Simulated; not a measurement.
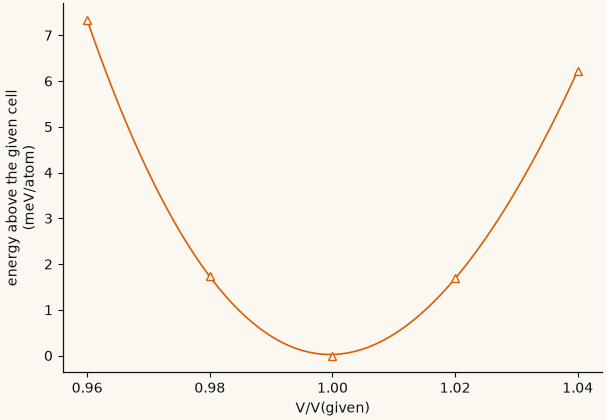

Plotted: energy above the given cell against V/V(given) for GdCu₂, space group Imma (No. 74).

Structure:
```
Cu Gd
1.0
    -2.17581    3.45073    3.68332
     2.17581   -3.45073    3.68332
     2.17581    3.45073   -3.68332
Cu Gd
4 2
Direct
  0.88645 0.33476 0.55168
  0.11355 0.66524 0.44832
  0.71692 0.66524 0.05168
  0.28308 0.33476 0.94832
  0.70802 0.95802 0.75000
  0.29198 0.04198 0.25000
```

Method: plane-wave density functional theory, PAW datasets, Gaussian smearing 0.05 eV: equation of state, the given cell scaled in volume with shape and atoms relaxed at each volume (as far as symmetry leaves them free); third-order Birch-Murnaghan fit. Level: PBE, collinear spin. The state reached is ferromagnetic.

```tsv
setting	value
PAW set	soft_2
wave cutoff	420 eV
k mesh	8×8×8
symmetry use	detected
```

V(given) is 18.44 Å³/atom.

From this curve and the settings, what does the calculation give for the pressure and largest site moment at the same points?

The pressure falls from 3.334 GPa at V/V(given) 0.96 to −2.513 GPa at 1.04, and changes sign near 1.00. The largest site moment stays at about 6.981 μB.

| V/V(given) | pressure (GPa) | largest site moment (μB) |
| --- | --- | --- |
| 0.96 | 3.334 | 6.980 |
| 0.98 | 1.553 | 6.982 |
| 1.00 | −0.010 | 6.983 |
| 1.02 | −1.381 | 6.982 |
| 1.04 | −2.513 | 6.980 |

Note: another magnetic order tried lies slightly lower; not tested for a lower state.

Time and hardware: 5 of the runs behind this (inputs of 6 atoms) needed 2.6 to 3.7 min of wall time each (median 2.8 min), on 4 threads of Arm Neoverse V2. Launch command: `dft run input.yaml --threads 4 --pin off --max-ram 7168MiB --backend cpu --events-out ev --progress --plain --runs-dir out`. The hosts were shared, so the times are rough. The program was a development build.
